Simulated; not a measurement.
Take the following structure.

```
CELL_PARAMETERS angstrom
2.83114 0.00000 0.00000
-1.41557 2.45184 0.00000
0.00000 0.00000 8.92503
ATOMIC_POSITIONS crystal
Nb 0.00000 0.00000 0.50000
Ru 0.00000 0.00000 0.00000
Ru 0.33333 0.66667 0.72568
Ru 0.33333 0.66667 0.27432
```

Q: Give a crystallographic description of this input.

A: It has the composition NbRu3. The structure has P-6m2 (No. 187) symmetry and a primitive hexagonal lattice. Content of the cell: 1 Nb, 3 Ru (Z = 1). Counting contacts within bonding distance, the coordination numbers are Nb 12 and Ru 12.

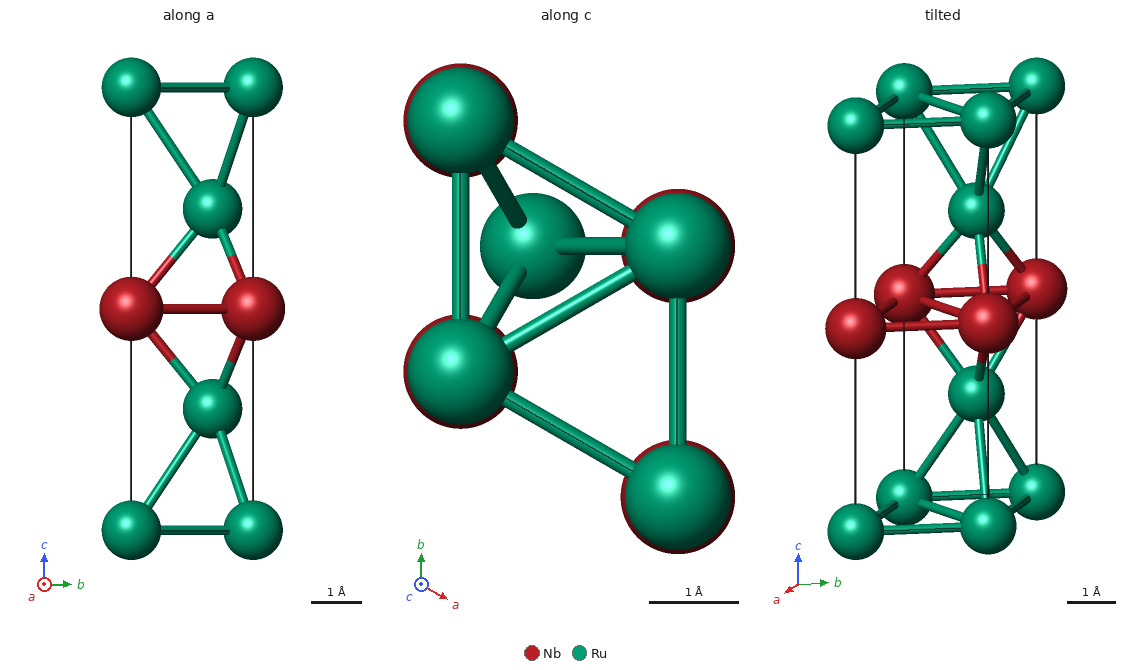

An orthographic ball-and-stick view of the structure, along the a axis, along the c axis and slightly off an axis. Thin lines show the conventional unit cell, with boundary atoms drawn in all their periodic places. Colours: niobium red, ruthenium teal.

The cell started as a structure listed in the Materials Project. The cell was then strained or its atoms displaced on purpose. An electronic-structure calculation with the program was run on it.

At this level of theory the cell isn't at rest (force components up to 2.9 eV/Å), so its distances can differ from those at equilibrium, the more so the softer the solid.

Timing: the PBE single point behind this (4 atoms in its input) took 61 s on one thread (processor not recorded). Command: `dft run input.yaml --threads 1 --pin off --max-ram 1331MiB --backend cpu --events-out ev --progress --plain --runs-dir out`. The program was a development build.
